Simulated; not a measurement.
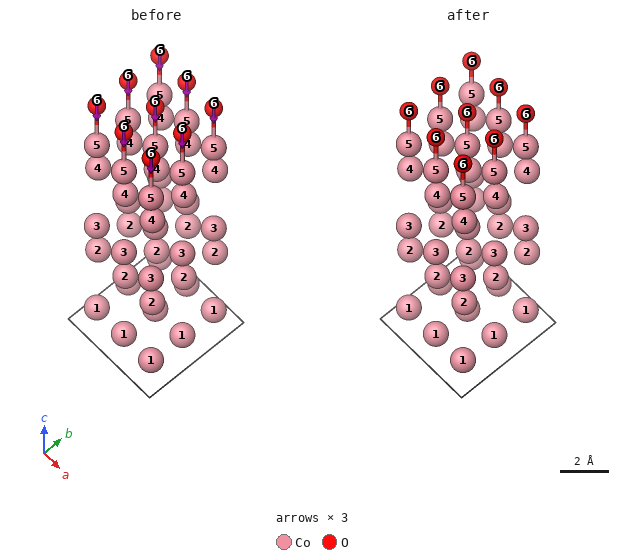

The structure of a slab of composition Co5O (cut from the P6_3/mmc phase) before (left) and after (right) a constrained relaxation, at one scale. The purple arrows give the displacements, 3 times their true length.

A ball-and-stick model of the 3 × 3 repeat of the cell, outlined in the plane, without the vacuum, seen from a free direction.

Case: O put at a top Co site. The slab is the (0 0 1) face of Co with O on it. 2 atoms are held fixed.

Computed with DFT PBEsol, scalar-relativistic, plane waves, PAW. (plane-wave cutoff 420 eV; k-point mesh 12 × 12 × 1; occupations gaussian; smearing width 0.1 eV; collinear spin; dipole correction; atoms relaxed in a fixed cell; force threshold 0.03 eV/Å; at most 70 steps)

Question: What changed between the two?

Answer: The atom that moves furthest is O6 (0.26 Å along the normal (−c)). Largest moves by element: O 0.26 Å, Co 0.05 Å. The lattice vectors keep their values. Some distances before and after: Co5–O6 1.920 → 1.611 Å, Co4–Co5 2.393 → 2.471 Å, Co3–Co4 2.453 → 2.411 Å, Co2–Co3 2.444 → 2.448 Å. Over 5 geometry steps the energy falls by 0.817 eV per cell of the calculation. Largest force component left free by the constraints: 3.2 eV/Å at the start, 0.013 eV/Å at the end. The program noted that the starting moments weren't kept.

Limits of the set-up: the periodic images lie only 2.5 Å apart, so the values are limited by the cell's size.

A run of the PBEsol relaxation behind this (6 atoms in its input) took 3.8 min (wall time) on 2 threads of Arm Neoverse V2, with a peak memory of 0.62 GiB. The command was `dft run input.yaml --threads 2 --pin off --max-ram 5120MiB --backend cpu --events-out ev --progress --plain --runs-dir out`. The host was shared, so the time is rough. The program was a development build.
